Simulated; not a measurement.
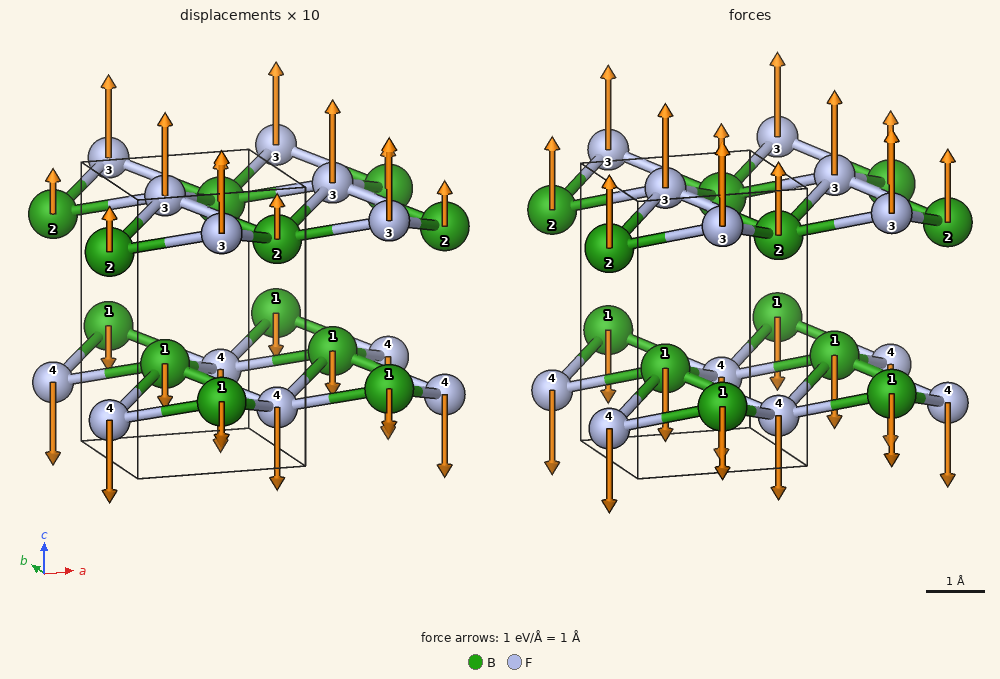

Left: a symmetric starting cell of BF (made from another compound by putting B in place of Tl), with orange arrows for the displacements applied to it (without the part that the change of the cell carries along). Right: the displaced structure with the computed forces. Besides, the cell is strained by −0.5 % along c and +1.0 % across it (volume +1.5 %). The picture is a ball-and-stick view of the cell of the calculation, repeated 2 × 2 × 1 with one cell outlined, seen slightly off an axis.

The calculation used an electronic-structure code, DFT PBE, scalar-relativistic, plane waves, PAW. Settings: plane-wave cutoff 420 eV; k-point mesh 10 × 10 × 6; occupations gaussian; smearing width 0.02 eV; no spin polarisation.

Question: Describe the distortion and the response.

Answer: Atoms are displaced by up to 0.15 Å (root mean square over those that move 0.12 Å) relative to the cell: B1 0.08 Å along −c, F3 0.15 Å along +c. No relaxation follows. The starting cell wasn't computed here and needn't be at equilibrium, so the pressure needn't be due to the change alone. Some distances before and after: B–F 1.988 → 1.743 Å, B–F 2.260 → 2.298 Å. The space group stays P4/nmm (No. 129). The pressure is 0.8 GPa (not all of it need come from the change, since the unchanged cell can be under pressure at this level too). The principal stresses (compression positive) are −15.2 GPa along c and 8.7 GPa across it. The largest forces, 1.5 eV/Å, act on F3 and F4; on F3 it points along +c. The forces point along the displacements, not back (cosine 0.98).

Cost: the PBE single point behind this (4 atoms in its input) took 1.1 s (wall time) on one thread (processor not recorded). The program was a development build.
